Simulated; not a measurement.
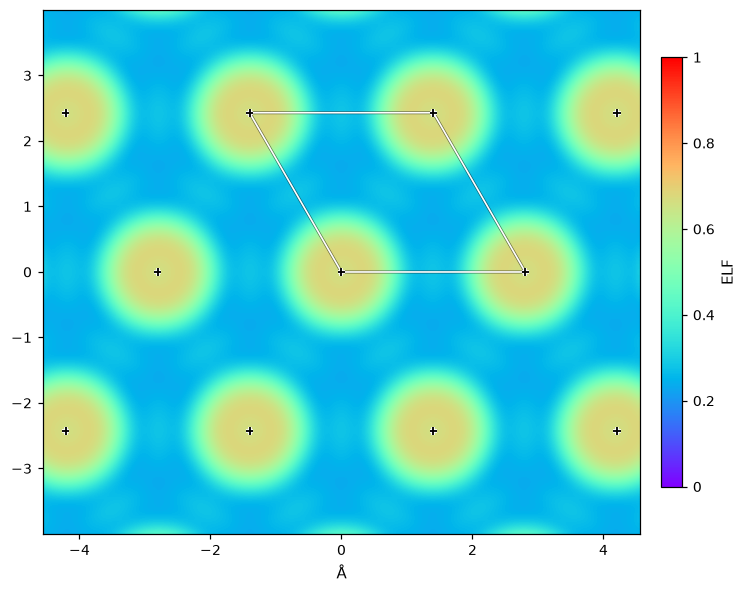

The electron localisation function on a plane through atoms (crosses mark nuclei in the plane).

These are results of DFT PBE, scalar-relativistic, plane waves, PAW, not measurements.

Candidates:
A. BiTe, a = 6.50 Å, b = 6.50 Å, c = 6.50 Å, α = 90.00°, β = 90.00°, γ = 90.00°. Space group Fm-3m; computed without spin polarisation.
B. Si₁₆Mo₈C (cell with a defect), a = 6.43 Å, b = 6.43 Å, c = 7.87 Å, α = 90.00°, β = 90.00°, γ = 90.00°. Computed without spin polarisation.
C. Pt, a = 2.81 Å, b = 2.81 Å, c = 14.25 Å, α = 90.00°, β = 90.00°, γ = 120.00°. Space group P-3m1; not relaxed (largest force 1.1 eV/Å); computed pressure about −4 GPa in this cell.

> Which candidate gave the map?

Candidate C: Pt on the (001) plane of the conventional cell, which holds Pt. Pt–Pt (2.81 Å): the ELF is about 0.30 at the midpoint (no shared electron pair shows on this line).

Timing: 3 timed runs behind this (inputs of 2 to 25 atoms) needed 4.2 s to 4.3 min of wall time each, on 2 to 4 threads of AMD EPYC 9R45 (Zen 5) or Arm Neoverse V2. The hosts were shared, so the times are rough. The program was a development build.
